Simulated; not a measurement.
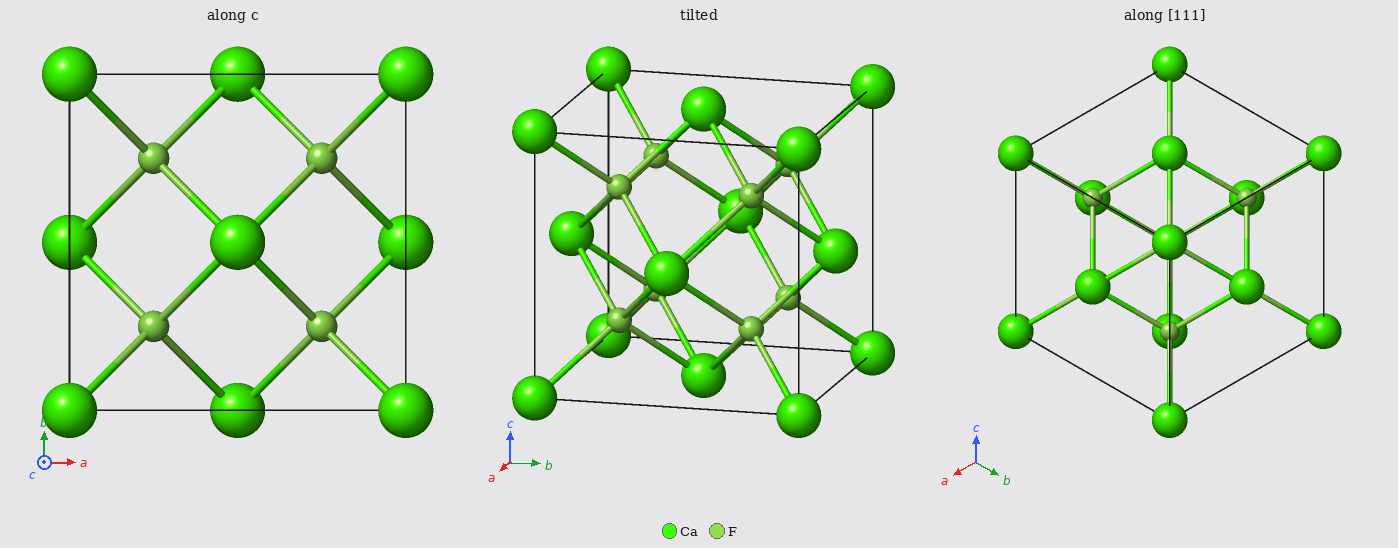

Drawn in the ball-and-stick manner and seen along the c axis, slightly off an axis and along [111]. Atoms at the boundary of the conventional unit cell (the box) are drawn once for each face, edge or corner they touch. Cell: a = 5.384 Å, b = 5.384 Å, c = 5.384 Å, α = 90.00°, β = 90.00°, γ = 90.00°.

The material is CaF2. Space group Fm-3m (No. 225), lattice face-centred cubic. Among the common structure types it is fluorite (CaF₂ type). Cell content: 4 Ca, 8 F, that is 4 formula units. The neighbours of Ca are eight F in a cubic arrangement at about 2.3 Å. Around each F lie four Ca in a tetrahedral arrangement at about 2.3 Å. The bonds build a three-dimensional framework.

Starting structure: a structure listed in the Materials Project. Earlier steps of the study may have refined or changed the cell and positions. It was run through an electronic-structure code as a DFT input.

Cost: the run behind this (3 atoms in its input, 2 SCF iterations) took 6.4 s of wall time on one thread of AMD EPYC 7R43 (Zen 3), with a peak memory of 0.45 GiB. The host was shared with other jobs. The program was a development build.
